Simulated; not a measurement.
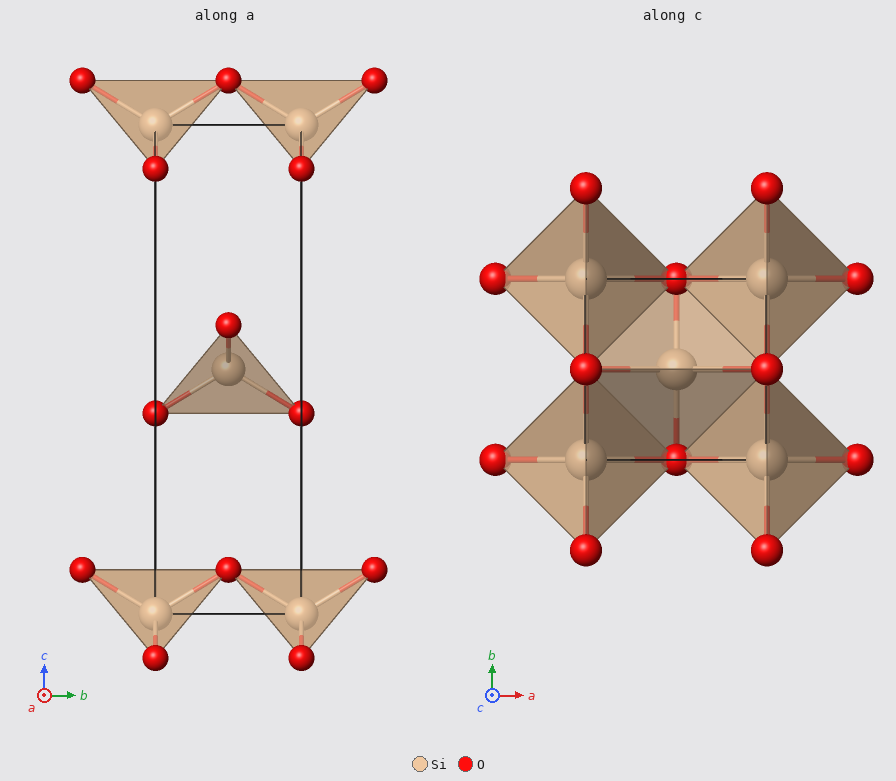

This polyhedral model is shown along the a axis and along the c axis. The lines enclose the conventional unit cell; boundary atoms appear with their images. Some neighbours outside the box are added.

SiO₂, space group P4_2/nmc (No. 137), a = 2.84 Å, b = 2.84 Å, c = 9.50 Å, α = 90.00°, β = 90.00°, γ = 90.00°.

The calculation used DFT PBE, scalar-relativistic, plane waves, PAW, with plane waves to 420 eV, Brillouin-zone sampling on an 8×8×4 mesh, Gaussian smearing of 0.02 eV, no spin polarisation.

Question: Is it conducting or gapped at this level?

Answer: An insulator at this level, with a gap of 5.03 eV on the k-mesh (the true edges may lie between mesh points, so the gap can be somewhat smaller).

It goes back to a structure listed in the Materials Project, with elements exchanged, so it need not be a known form of the compound. Atoms and cell were optimised with DFT PBE, scalar-relativistic, plane waves, PAW.

The PBE cell relaxation behind this (6 atoms in its input) took 43 s of wall time on one thread of Intel Xeon Platinum 8259CL (Skylake/Cascade Lake), with a peak memory of 0.42 GiB. The host was shared with other jobs. The program was a development build.
